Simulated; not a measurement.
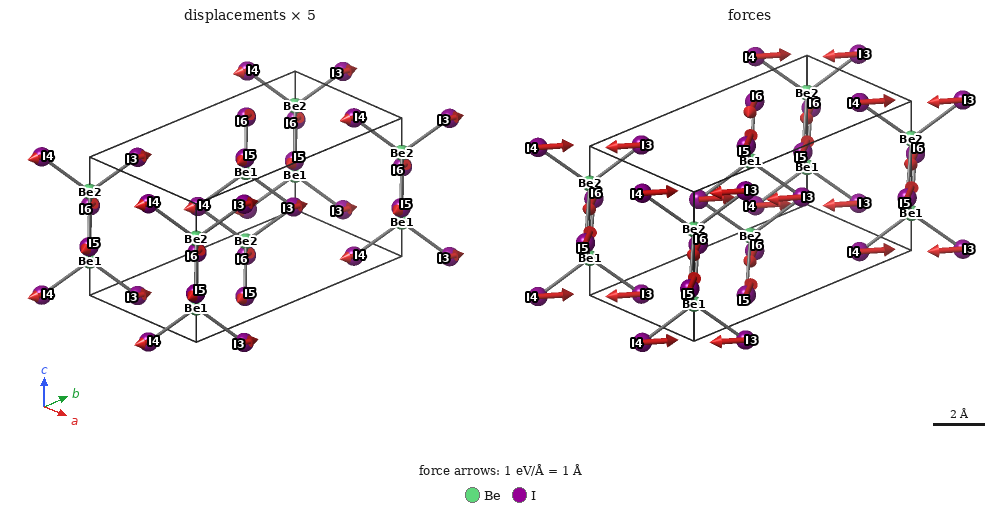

Left: a crystal of BeI₂ (set up in Ibam) in its unrelaxed database cell, with red arrows for the displacements applied to it (without the part that the change of the cell carries along). Right: the displaced structure with the computed forces. Besides, the cell is strained by +7.9 % along c, +5.8 % along b, −2.2 % along a (volume +11.6 %). The picture is a ball-and-stick view of the conventional cell (2 times the calculation's cell), seen from a free direction. Lengths and directions refer to the drawn axes.

All numbers below come from an electronic-structure code, DFT PBE, scalar-relativistic, plane waves, PAW. (plane-wave cutoff 420 eV; k-point mesh 6 × 6 × 6; occupations gaussian; smearing width 0.02 eV; no spin polarisation)

Q: How do the forces relate to the distortion?

A: The I atoms are displaced by 0.13 Å relative to the cell: I6 0.13 Å along [−1 2 0]. No relaxation follows. It costs 121 meV per atom. Pressure: 1.0 GPa before, −3.6 GPa after. The principal stresses (compression positive) are −2.3 GPa along a, −3.9 GPa along b, −4.6 GPa along c. The largest forces, 1.4 eV/Å, act on I3, I4, I5 and I6; on I3 it points along [−3 −2 0]. The forces mostly point back along the displacements (cosine −0.95). Among the bonded contacts that change: Be–I 2.417 → 2.610 Å. The space group stays Ibam (No. 72).

Of two timed runs behind this (PBE single point; inputs of 6 atoms), the shorter took 54 s of wall time and the longer 61 s, on one thread (processor not recorded). Launch command: `dft run input.yaml --threads 1 --pin off --max-ram 1331MiB --backend cpu --events-out ev --progress --plain --runs-dir out`. The program was a development build.
